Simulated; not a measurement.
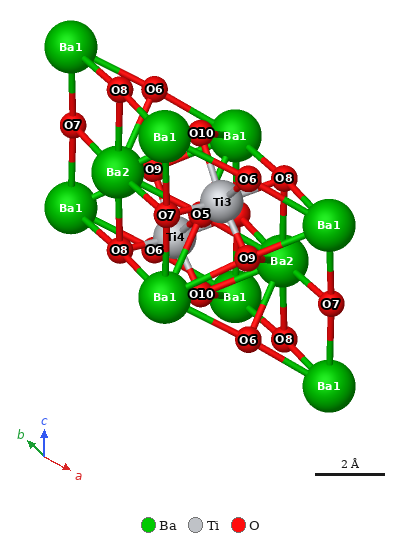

Figure 1. The structure as given in the input (ball-and-stick view of the reduced cell, seen at an oblique angle; atoms are numbered from 1 in the order of the input).

**Two runs on BaTiO₃**

System: BaTiO₃ (R3m, 10 atoms in the cell).
Method of run A: DFT, r2SCAN, dispersion d3bj, plane waves, PAW, no spin polarisation.

The structure derives from an entry of the Crystallography Open Database. Text and figures count atoms from 1; the logs count them from 0 in places.

### Input file, run A
```yaml
crystal:
  lattice:
    - [3.97678347, 3.96589759, 0.0]
    - [0.02173214, 3.97673394, 3.96588768]
    - [3.97678347, 0.01083635, 3.96588768]
  atoms:
    - { symbol: Ba, position: [0.0, 0.0, 0.0] }
    - { symbol: Ba, position: [0.5, 0.5, 0.5] }
    - { symbol: Ti, position: [0.24265, 0.24265, 0.24265] }
    - { symbol: Ti, position: [0.74265, 0.74265, 0.74265] }
    - { symbol: O, position: [0.49955, 0.00925, 0.00925] }
    - { symbol: O, position: [0.99955, 0.50925, 0.50925] }
    - { symbol: O, position: [0.00925, 0.49955, 0.00925] }
    - { symbol: O, position: [0.50925, 0.99955, 0.50925] }
    - { symbol: O, position: [0.00925, 0.00925, 0.49955] }
    - { symbol: O, position: [0.50925, 0.50925, 0.99955] }
  symmetry: { tolerance: 0.0003 }
kpoints:
  mp_grid: { grid: [4, 4, 4], shift: [0, 0, 0] }
magnetization:
  spin_polarized: false
scf:
  occupations: { method: fermi_dirac }
hamiltonian:
  pseudopotentials: { kind: paw }
  xc: r2scan
  dispersion: d3bj
basis:
  ecutwfc: 500
output:
  forces: true
  stress: true
  eigenvalues: true
```

Command:
```bash
dft run input.yaml --threads 1 --pin off --max-ram 2560MiB --backend cpu --events-out ev --progress --plain --runs-dir out
```

Hardware: 1 thread of an Arm (aarch64) CPU, shared host.

### Output, shortened to warnings, some set-up lines, iterations and results (run A)
```
Warning: crystal.lattice misses the space group found at crystal.symmetry.tolerance 3.0e-4 in a digit that the deck types, which is why this is a warning: making the lattice exact moves one of its numbers by a whole unit of that number's last typed decimal, or more. The operation that it misses by the most changes a squared length by the fraction 2.48e-6. The run uses the lattice that is a …
Warning: the engine holds no damping parameters fitted to this dispersion correction and functional, so the run takes those fitted to r2scan beside the three-body term, which d3bj leaves out (hamiltonian.dispersion, under Limitations)
Basis set: ecut = 500 eV, 3143 PW (Γ), exchange–correlation on 180×180×180 points (64 copies of the dense FFT grid, shifted against one another)
Symmetry: 12 space group operations
k-points: 13 of 64 (time reversal used)
Initial density: superposition of atomic densities (neutral atoms: chi_scale 0, normalization atom), corrected by the library's trained network
[...]
SCF iter   1: F=—  HF=-20368.630307 eV  |F-HF|=—  |Δ(HF+E_count)|=         —  Δρ=2.06e-2  dr2=6.51e-1  dr2_τ=5.27e-1  ethr=1.77e-3  ⟨swp⟩=6.5  Hψ=2794  notcnv=0
SCF iter   2: F=—  HF=-20368.870600 eV  |F-HF|=—  |Δ(HF+E_count)|=   2.40e-1  Δρ=9.83e-3  dr2=6.67e-2  dr2_τ=3.27e-2  ethr=8.13e-4  ⟨swp⟩=3.2  Hψ=1415  notcnv=0  defer=39
SCF iter   3: F=—  HF=-20368.862460 eV  |F-HF|=—  |Δ(HF+E_count)|=   8.14e-3  Δρ=3.56e-3  dr2=1.02e-2  dr2_τ=8.14e-4  ethr=8.33e-5  ⟨swp⟩=2.0  Hψ=960  notcnv=0  defer=39
SCF iter   4: F=—  HF=-20368.861160 eV  |F-HF|=—  |Δ(HF+E_count)|=   1.30e-3  Δρ=1.40e-3  dr2=1.63e-3  dr2_τ=2.61e-4  ethr=1.27e-5  ⟨swp⟩=2.0  Hψ=1016  notcnv=0  defer=39
SCF iter   5: F=—  HF=-20368.860914 eV  |F-HF|=—  |Δ(HF+E_count)|=   2.46e-4  Δρ=2.98e-4  dr2=7.96e-5  dr2_τ=7.27e-6  ethr=2.03e-6  ⟨swp⟩=2.4  Hψ=900  notcnv=0  defer=39
SCF iter   6: F=—  HF=-20368.861013 eV  |F-HF|=—  |Δ(HF+E_count)|=   9.84e-5  Δρ=7.46e-5  dr2=7.86e-6  dr2_τ=5.18e-7  ethr=9.95e-8  ⟨swp⟩=2.2  Hψ=953  notcnv=0  defer=39
SCF iter   7: F=-20368.861012 eV  HF=-20368.861012 eV  |F-HF|=2.94e-8  |Δ(HF+E_count)|=   7.30e-7  Δρ=6.17e-6  dr2=2.75e-8  dr2_τ=1.14e-8  ethr=1.25e-10  ⟨swp⟩=9.8  Hψ=3400  …
SCF 1 converged in 7 iterations: F = -20368.861012 eV  dr2 = 2.75e-8
SCF converged after 7 iterations
Free energy (F): -20368.861012 eV
Harris-Foulkes:  -20368.861012 eV  (|F-HF|=2.94e-8)
Internal energy: -20368.861012 eV  (E = F + TS)
E sigma→0 (E₀):  -20368.861012 eV
Entropy (-TS):   -0.000001 eV (-0.000 meV/atom)
Fermi energy:    11.805519 eV
--- Per-component energies (eV) ---
  E_band       = -312.994758
  E_kinetic    = 1958.108895
  E_local      = -4168.395866  (includes V_loc(G=0)·N_el)
  E_nonlocal   = 400.381420
  E_hartree    = 1639.960409
  E_xc         = -953.175168
  E_vxc        = -1212.027376  (∫ρ·V_xc dr)
  E_paw        = -13571.966708  (= ΣΔE_a)
  E_vpaw       = -644.537019  (= ΣTr[D̂ρ^β])
  E_aug_tail   = 0.006381  (compensation charges beyond the density's cutoff)
  E_vtau       = 73.549554  (kinetic-family band-sum trace: ∫τ·v_τ [+ j·A + Jᵃ·Aᵃ] dr)
  E_ewald      = -5671.915671
  E_disp       = -1.306977  (pairwise vdW)
  E_core_change = -0.557728  (= ΣΔE_core)
  E_smearing   = -0.000001  (= −TS)
  E_closure    = -0.000000  (closes the sum)
  Σ components = -20368.861012   (vs F -20368.861012, Δ=0.00e0)
--- Forces (eV/Å), atoms counted from 1 ---
  atom   1  Ba    -0.05307092    -0.05292571    -0.05278130
  atom   2  Ba    -0.05307092    -0.05292571    -0.05278130
  atom   3  Ti     0.22591351     0.22529538     0.22468063
  atom   4  Ti     0.22591351     0.22529538     0.22468063
  atom   5  O      0.06103949     0.06087248    -0.29523960
  atom   6  O      0.06103949     0.06087248    -0.29523960
  atom   7  O     -0.29490382     0.06184772     0.06167895
  atom   8  O     -0.29490382     0.06184772     0.06167895
  atom   9  O      0.06103949    -0.29507217     0.06167896
  atom  10  O      0.06103949    -0.29507217     0.06167896
  max |Σ_I F_I| component: 3.55e-5 eV/Å
--- Stress (GPa, compression-positive) ---
        5.867704      -0.153172      -0.152754
       -0.153172       5.868544      -0.152336
       -0.152754      -0.152336       5.869376
  P = ⅓ Tr σ = 5.8685 GPa (58.685 kbar)
```

For run B the input was changed thus:
```diff
-  dispersion: d3bj
```

Predict how the results change.

The total energies belong to different models, so their difference says nothing on which is more stable or more accurate. The pressure goes from 5.87 to 7.60 GPa. The dispersion correction adds attraction between all atoms, which pulls the cell inwards and lowers the pressure. The number of SCF iterations is the same.

### Output, shortened to warnings, some set-up lines, iterations and results (run B)
```
Warning: crystal.lattice misses the space group found at crystal.symmetry.tolerance 3.0e-4 in a digit that the deck types, which is why this is a warning: making the lattice exact moves one of its numbers by a whole unit of that number's last typed decimal, or more. The operation that it misses by the most changes a squared length by the fraction 2.48e-6. The run uses the lattice that is a …
Basis set: ecut = 500 eV, 3143 PW (Γ), exchange–correlation on 180×180×180 points (64 copies of the dense FFT grid, shifted against one another)
Symmetry: 12 space group operations
k-points: 13 of 64 (time reversal used)
Initial density: superposition of atomic densities (neutral atoms: chi_scale 0, normalization atom), corrected by the library's trained network
[...]
SCF iter   1: F=—  HF=-20367.323331 eV  |F-HF|=—  |Δ(HF+E_count)|=         —  Δρ=2.06e-2  dr2=6.51e-1  dr2_τ=5.27e-1  ethr=1.77e-3  ⟨swp⟩=6.5  Hψ=2794  notcnv=0
SCF iter   2: F=—  HF=-20367.563623 eV  |F-HF|=—  |Δ(HF+E_count)|=   2.40e-1  Δρ=9.83e-3  dr2=6.67e-2  dr2_τ=3.27e-2  ethr=8.13e-4  ⟨swp⟩=3.2  Hψ=1415  notcnv=0  defer=39
SCF iter   3: F=—  HF=-20367.555483 eV  |F-HF|=—  |Δ(HF+E_count)|=   8.14e-3  Δρ=3.56e-3  dr2=1.02e-2  dr2_τ=8.14e-4  ethr=8.33e-5  ⟨swp⟩=2.0  Hψ=960  notcnv=0  defer=39
SCF iter   4: F=—  HF=-20367.554183 eV  |F-HF|=—  |Δ(HF+E_count)|=   1.30e-3  Δρ=1.40e-3  dr2=1.63e-3  dr2_τ=2.61e-4  ethr=1.27e-5  ⟨swp⟩=2.0  Hψ=1016  notcnv=0  defer=39
SCF iter   5: F=—  HF=-20367.553938 eV  |F-HF|=—  |Δ(HF+E_count)|=   2.46e-4  Δρ=2.98e-4  dr2=7.96e-5  dr2_τ=7.27e-6  ethr=2.03e-6  ⟨swp⟩=2.4  Hψ=900  notcnv=0  defer=39
SCF iter   6: F=—  HF=-20367.554036 eV  |F-HF|=—  |Δ(HF+E_count)|=   9.84e-5  Δρ=7.46e-5  dr2=7.86e-6  dr2_τ=5.18e-7  ethr=9.95e-8  ⟨swp⟩=2.2  Hψ=953  notcnv=0  defer=39
SCF iter   7: F=-20367.554035 eV  HF=-20367.554035 eV  |F-HF|=2.94e-8  |Δ(HF+E_count)|=   7.30e-7  Δρ=6.17e-6  dr2=2.75e-8  dr2_τ=1.14e-8  ethr=1.25e-10  ⟨swp⟩=9.8  Hψ=3400  …
SCF 1 converged in 7 iterations: F = -20367.554035 eV  dr2 = 2.75e-8
SCF converged after 7 iterations
Free energy (F): -20367.554035 eV
Harris-Foulkes:  -20367.554035 eV  (|F-HF|=2.94e-8)
Internal energy: -20367.554035 eV  (E = F + TS)
E sigma→0 (E₀):  -20367.554035 eV
Entropy (-TS):   -0.000001 eV (-0.000 meV/atom)
Fermi energy:    11.805519 eV
--- Per-component energies (eV) ---
  E_band       = -312.994758
  E_kinetic    = 1958.108895
  E_local      = -4168.395866  (includes V_loc(G=0)·N_el)
  E_nonlocal   = 400.381420
  E_hartree    = 1639.960409
  E_xc         = -953.175168
  E_vxc        = -1212.027376  (∫ρ·V_xc dr)
  E_paw        = -13571.966708  (= ΣΔE_a)
  E_vpaw       = -644.537019  (= ΣTr[D̂ρ^β])
  E_aug_tail   = 0.006381  (compensation charges beyond the density's cutoff)
  E_vtau       = 73.549554  (kinetic-family band-sum trace: ∫τ·v_τ [+ j·A + Jᵃ·Aᵃ] dr)
  E_ewald      = -5671.915671
  E_core_change = -0.557728  (= ΣΔE_core)
  E_smearing   = -0.000001  (= −TS)
  E_closure    = -0.000000  (closes the sum)
  Σ components = -20367.554035   (vs F -20367.554035, Δ=0.00e0)
--- Forces (eV/Å), atoms counted from 1 ---
  atom   1  Ba    -0.05316890    -0.05302342    -0.05287874
  atom   2  Ba    -0.05316890    -0.05302342    -0.05287874
  atom   3  Ti     0.22587426     0.22525624     0.22464159
  atom   4  Ti     0.22587426     0.22525624     0.22464159
  atom   5  O      0.06103404     0.06086704    -0.29509145
  atom   6  O      0.06103404     0.06086704    -0.29509145
  atom   7  O     -0.29475571     0.06184186     0.06167312
  atom   8  O     -0.29475571     0.06184186     0.06167312
  atom   9  O      0.06103404    -0.29492404     0.06167312
  atom  10  O      0.06103404    -0.29492404     0.06167312
  max |Σ_I F_I| component: 3.55e-5 eV/Å
--- Stress (GPa, compression-positive) ---
        7.601448      -0.153163      -0.152745
       -0.153163       7.602287      -0.152327
       -0.152745      -0.152327       7.603120
  P = ⅓ Tr σ = 7.6023 GPa (76.023 kbar)
```

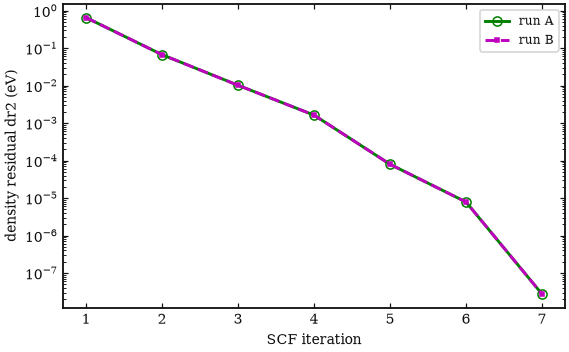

Figure 2. Convergence of the two runs: density residual dr2 against the SCF iteration. Run A takes 7 iterations in all, and run B takes 7.

### The two runs side by side

| quantity | run A | run B |
| --- | --- | --- |
| outcome | converged | converged |
| free energy per atom (eV) | −2036.8861 | −2036.7554 |
| pressure (GPa) | 5.87 | 7.60 |
| largest force (eV/Å) | 0.390 | 0.390 |
| SCF iterations | 7 | 7 |
| irreducible k-points | 13 | 13 |
| plane waves at Γ | 3143 | 3143 |
| wall time (shared host) | 16 s | 17 s |

For run A: Warnings: the structure was made exactly symmetric; the dispersion correction has no parameters fitted for this combination and takes those fitted for r2SCAN with other terms. The cell is under a pressure of 5.9 GPa at this level, so it is not at its volume of zero pressure. For run B: Warnings: the structure was made exactly symmetric. The cell is under a pressure of 7.6 GPa at this level, so it is not at its volume of zero pressure.
